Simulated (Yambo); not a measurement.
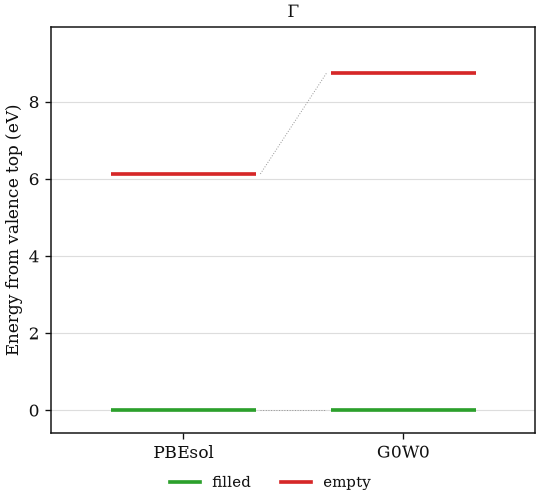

Levels at Γ in PBEsol and in G0W0, each set counted from its own valence top. Only the states that were corrected are drawn, so degenerate partners can be missing.

System: rocksalt LiCl, space group Fm-3m, 2 atoms in the primitive cell; cubic a = 5.130 Å. Starting point: PBEsol, PseudoDojo 0.4.1 SR PBEsol standard, no spin polarisation, no spin-orbit coupling, 6×6×6 k mesh, 1007 eV cutoff, fixed occupations (Yambo 5.3.0). Many-body step: G0W0 with frequency dependence of W plasmon pole, bands in the response 155, bands in the self-energy 155, cutoff of the response matrix 5 Ry and cutoff of exchange and Vxc 74 Ry.

Q: What does G0W0 do to the gap?

A: Over the k points that were corrected, the smallest gap goes from 6.13 eV in PBEsol (direct at Γ) to 8.74 eV in G0W0 (direct at Γ), a change of +2.61 eV (+43 %).

Q: What are the quasiparticle weights at the band edges?

A: The quasiparticle weight (renormalisation factor) lies between 0.81 and 0.85 for the top filled and first empty levels.

```csv
k point,PBEsol direct gap (eV),G0W0 direct gap (eV)
Γ,6.13,8.74
```

Bands, cutoffs and mesh are finite, so these values aren't at the basis limit.

The Yambo run behind this (2 atoms in its input) took 6.7 min on one thread of Arm Neoverse V2. The host was shared with other jobs. The ground-state run before it isn't counted.
